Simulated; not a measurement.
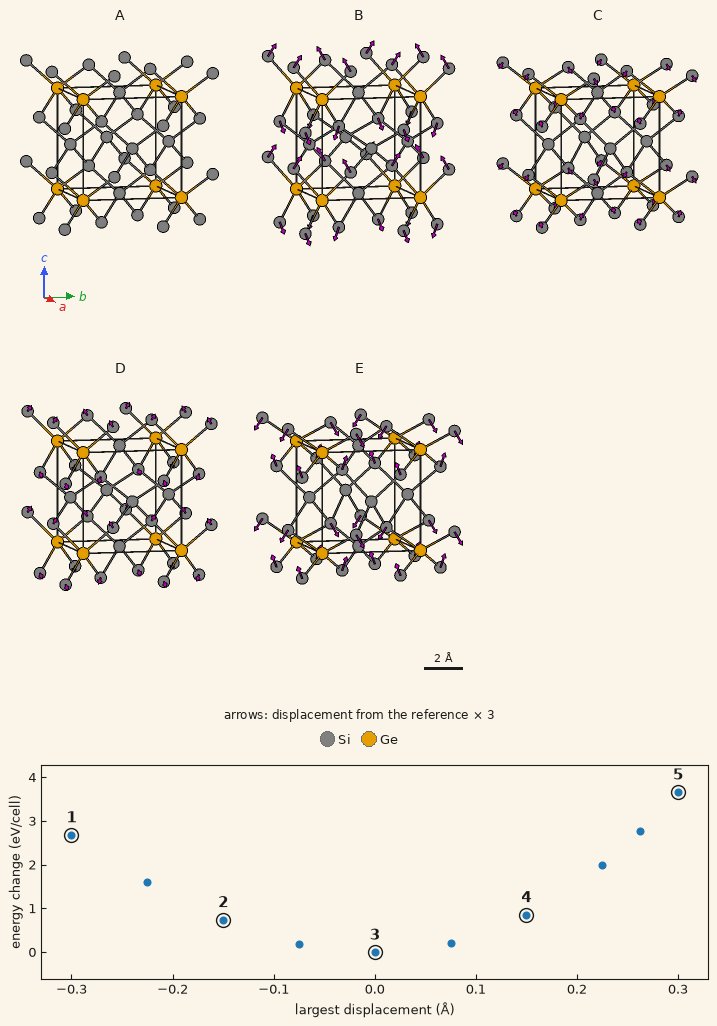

A scan of solid Si7Ge (P-43m): a normal mode at the zone centre (one arbitrary combination within a set of 2 degenerate modes) is frozen in with the cell fixed, the amplitude being the largest displacement of an atom. The frames are shuffled; the numbered points of the plot belong to them. A ball-and-stick model of the cell of the calculation, seen slightly off an axis. Purple arrows: displacements from the reference.

These are results of DFT r2SCAN, scalar-relativistic, plane waves, PAW, not measurements. (plane-wave cutoff 500 eV; k-point mesh 6 × 6 × 6; occupations gaussian; smearing width 0.05 eV; no spin polarisation). Energies (free energies at the smearing named) are counted from the relaxed crystal.

Q: Which frame belongs to which numbered point?

A: Point 1 is frame B (the amplitude −0.30 Å, 2.68 eV/cell); 2 is frame D (the amplitude −0.15 Å, 0.74 eV/cell); 3 is frame A (the amplitude 0.00 Å, 0.00 eV/cell); 4 is frame C (the amplitude 0.15 Å, 0.86 eV/cell); 5 is frame E (the amplitude 0.30 Å, 3.66 eV/cell). The harmonic wavenumber of the mode is 415 cm⁻¹, a stable vibration. Of the computed points the lowest is at the amplitude 0.00 Å, 0.00 eV/cell. At the ends of the scan the energy is 2.68 eV/cell (−0.30 Å) and 3.66 eV/cell (0.30 Å). The well is lopsided: at ±0.3000 Å the energy is 1.4 times higher on the positive side. At the highest point the shortest interatomic distance is 2.08 Å, against 2.36 Å in the reference. The band gap on the mesh, 0.59 eV in the reference, closes at −0.30 Å, −0.225 Å, −0.15 Å, 0.2625 Å, 0.30 Å.

Wall time of the runs, where recorded: r2SCAN single point (10 runs, 8 atoms), 11 to 24 s each; r2SCAN phonon run, 59 s. They ran on 2 threads of Arm Neoverse V2 or virtual AMD Turin (Zen 5). Launch command: `dft run input.yaml --threads 2 --pin off --max-ram 5120MiB --backend cpu --events-out ev --progress --plain --runs-dir out`. Each time covers all that its run computed. The hosts were shared with other jobs. The program was a development build.
